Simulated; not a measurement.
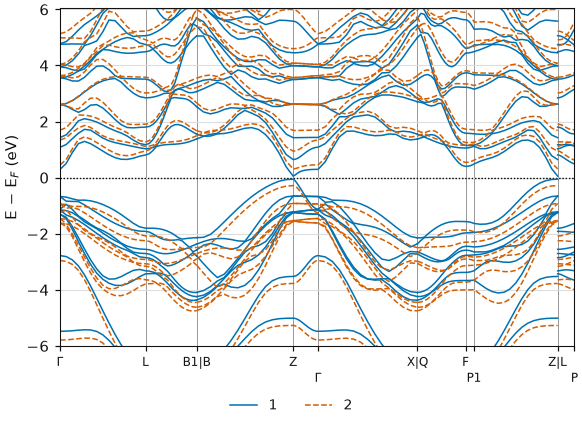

Band structures of GaGeTe, space group R-3m (No. 166), 6 atoms in the primitive cell (a = 4.072 Å, c = 36.015 Å (hexagonal axes)), by two methods on the same cell. Each is counted from its own Fermi level.

Q: Which curve is which? The methods: LDA, r2SCAN.

A: 1 is LDA; 2 is r2SCAN. LDA gives a gap of 0.11 eV along the path and r2SCAN gives a gap of 0.60 eV along the path.

Settings. LDA: built-in PAW, no spin polarisation, no spin-orbit coupling, 8×8×8 k mesh, 420 eV cutoff, Fermi-Dirac smearing of 0.05 eV. r2SCAN: built-in PAW, no spin polarisation, no spin-orbit coupling, 8×8×8 k mesh, 500 eV cutoff, Fermi-Dirac smearing of 0.05 eV.

In reduced coordinates of the cell that was run, L is (0.5, 0, 0), B1 is (0.5, 0.173, −0.173), B is (0.827, 0.5, 0.173), Z is (0.5, 0.5, 0.5), X is (0.337, 0, −0.337), Q is (0.663, 0.337, 0), F is (0.5, 0.5, 0), P1 is (0.663, 0.663, 0.173) and P is (0.827, 0.337, 0.337). The PAW data sets were made with another functional. LDA, GGA and most meta-GGA functionals understate gaps. The cell is a database's computed one. Spin-orbit coupling is left out, which matters for Te and Ge.

Wall time of the runs with 6 atoms in the input: r2SCAN band structure, 61 s on 2 threads of AMD EPYC 7R43 (Zen 3); LDA band structure, 63 s on one thread of Intel Xeon at 2.3 GHz. Each time covers all that its run computed. The hosts were shared, so the times are rough. The program was a development build.
